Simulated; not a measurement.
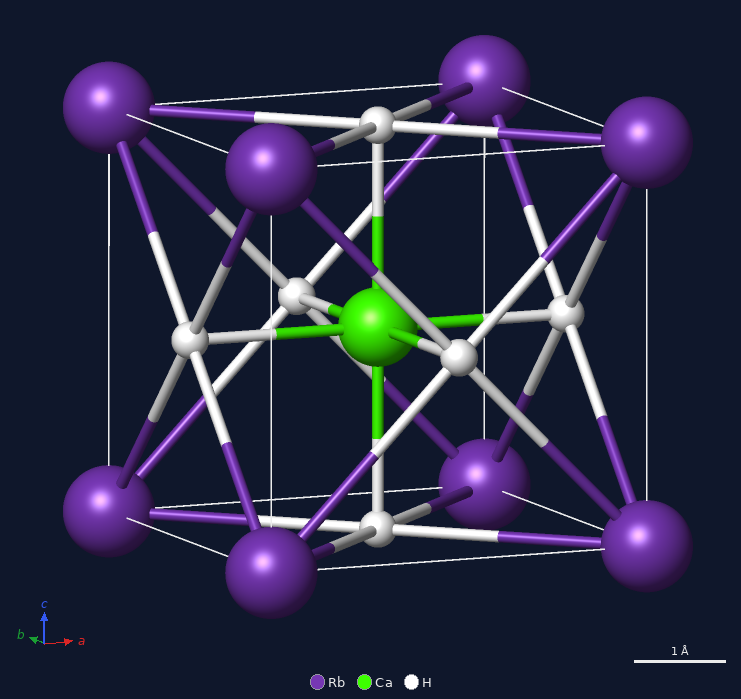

Drawn in the ball-and-stick manner and seen slightly off an axis. The frame is the conventional unit cell; atoms at its boundary are shown with their periodic copies. Cell: a = 4.54 Å, b = 4.54 Å, c = 4.54 Å, α = 90.00°, β = 90.00°, γ = 90.00°.

Starting structure: a structure as deposited in the Crystallography Open Database. Earlier steps of the study may have refined or changed the cell and positions. A calculation with the program used it as input.

**Summary of the structure:**

The structure is one of RbCaH3. It is primitive cubic, space group Pm-3m (No. 221). It belongs to the family called cubic perovskite. Cell content 1 Rb, 1 Ca, 3 H; Z = 1. Each Rb atom is coordinated by twelve H in a cuboctahedral arrangement at about 3.2 Å. About every Ca there are six H in an octahedral arrangement at about 2.3 Å. The H atoms are each bonded to four Rb and two Ca in a distorted octahedral arrangement (about 3.2 Å to Rb, 2.3 Å to Ca). The bonds build a three-dimensional framework.

Run with DFT PBE, scalar-relativistic, plane waves, PAW and these settings: E_cut = 420 eV, a 6×6×6 mesh of k-points, Gaussian smearing of 0.02 eV, no spin polarisation.

**What is the electronic character?**

An insulator at this level, with a gap of 3.28 eV, direct.

**List the Bader charges.**

Rb +0.77 e; Ca +1.46 e; H -0.74 e.

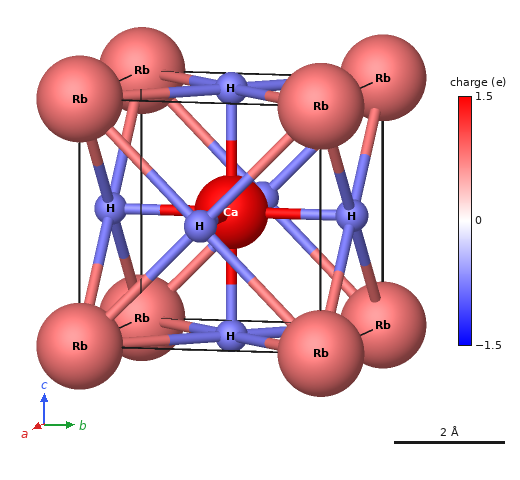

The atoms coloured by those charges. The run's cell of 5 atoms is drawn.

**Is the structure in equilibrium?**

Yes. All forces vanish to within 0.01 eV/Å. The pressure is 0.0 GPa, close to zero.

Timing: the PBE single point behind this (5 atoms in its input) needed 63 s on one thread (processor not recorded). Command: `dft run input.yaml --threads 1 --pin off --max-ram 2560MiB --backend cpu --events-out ev --progress --plain --runs-dir out`. The program was a development build.
